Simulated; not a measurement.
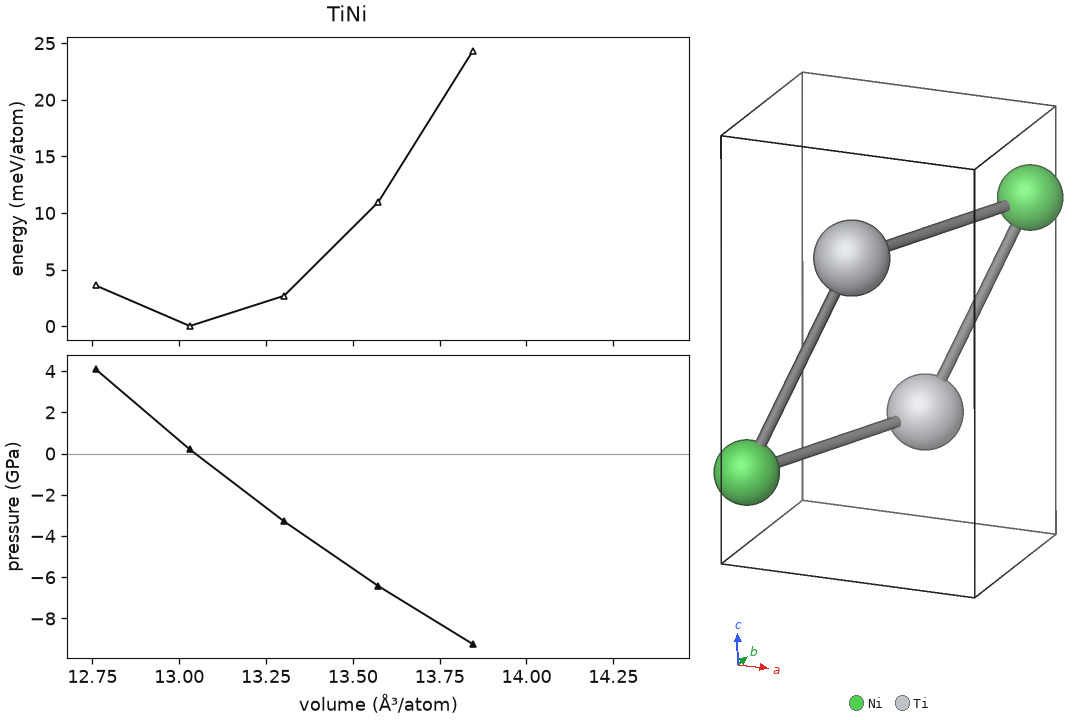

The picture above shows the energy and pressure against volume for TiNi, space group P-1 (No. 2). The conventional cell is drawn beside the plot.

Cell as given: a = 2.800 Å, b = 4.171 Å, c = 4.671 Å, α = 90.11°, β = 95.55°, γ = 90.02°; 4 atoms.

Calculation: plane-wave DFT, collinear spins; energies at scaled volumes of the given cell, shape and fractions fixed, counted from the fit's minimum, third-order Birch-Murnaghan fit. Level: PBEsol, collinear spin.

k mesh 10×7×6; occupations Fermi–Dirac; smearing width 0.05 eV; potentials built-in PAW; wave cutoff 420 eV; density cutoff 1680 eV.

The points at volume 14.12 Å³/atom and 14.39 Å³/atom are left out of the plot. What values does the calculation give there?

| volume (Å³/atom) | energy (meV/atom) | pressure (GPa) |
| --- | --- | --- |
| 14.12 | 42.14 | −11.76 |
| 14.39 | 64.02 | −14.02 |

Keep in mind: the atomic fractions, and in a volume scan the shape, are frozen while scaling, which makes layered, chain and framework solids too stiff.

Timing: a run of the PBEsol equation of state behind this (4 atoms in its input) needed 5.8 min of wall time on one thread of Intel Xeon at 2.3 GHz. The host was shared, so the time is rough. The program was a development build.
